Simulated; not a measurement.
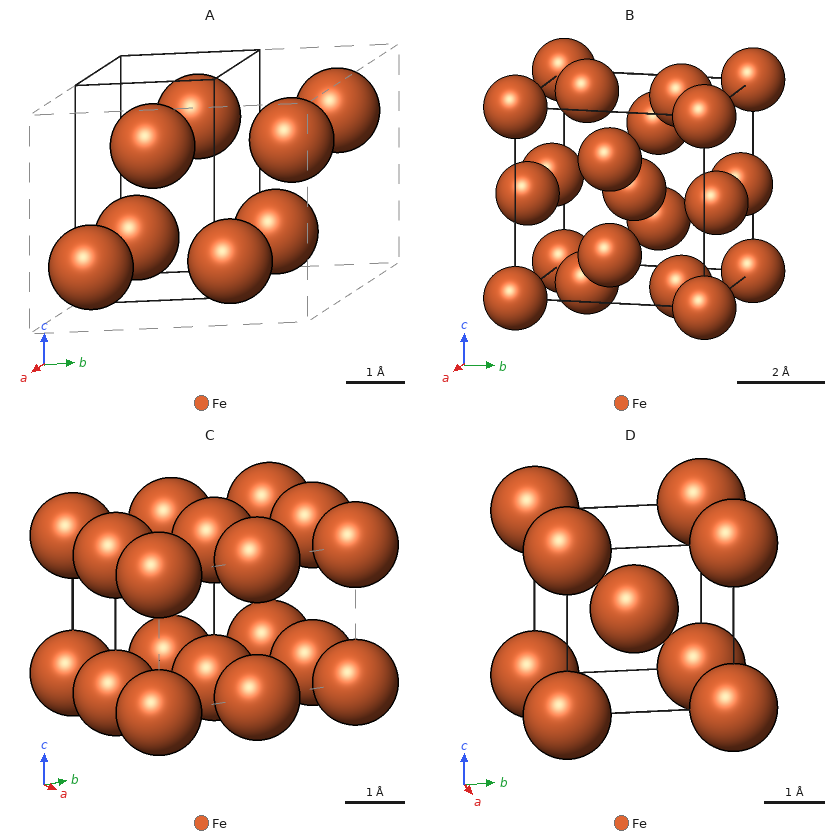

Four structures of Fe, each relaxed to rest (conventional cells in solid outline, small ones repeated, each panel with its own scale). Method: DFT PBE, scalar-relativistic, plane waves, PAW, with collinear spins.

### Name the structure in each panel.

A: hexagonal close-packed (Mg type), P6_3/mmc; B: β-tungsten (A15) type, Pm-3n; C: simple hexagonal, P6/mmm; D: body-centred cubic (W type), Im-3m.

### Rank them by energy, lowest first.

D, then A (+79 meV/atom), B (+94 meV/atom) and C (+484 meV/atom), energies at zero smearing.

### Collect the results in a table.

| panel | structure | E − E(lowest) (meV/atom) | volume (Å³/atom) | gap (eV) |
| --- | --- | --- | --- | --- |
| D | Im-3m | 0 | 11.3 | metal |
| A | P6_3/mmc | 79 | 10.2 | metal |
| B | Pm-3n | 94 | 11.5 | metal |
| C | P6/mmm | 484 | 12.7 | metal |

Some of these may be structure types tried for this composition rather than known phases, and the most stable form need not be among them. Gaps are taken on the k-mesh, the band path or extra points of each run.

Run times: 4 timed runs behind this (PBE cell relaxation) took 12 s to 3.7 min of wall time each, on 1 to 2 threads of Arm Neoverse V2 or Intel Xeon Platinum 8259CL (Skylake/Cascade Lake), where recorded. Some hosts were shared, so the times are rough. The program was a development build.
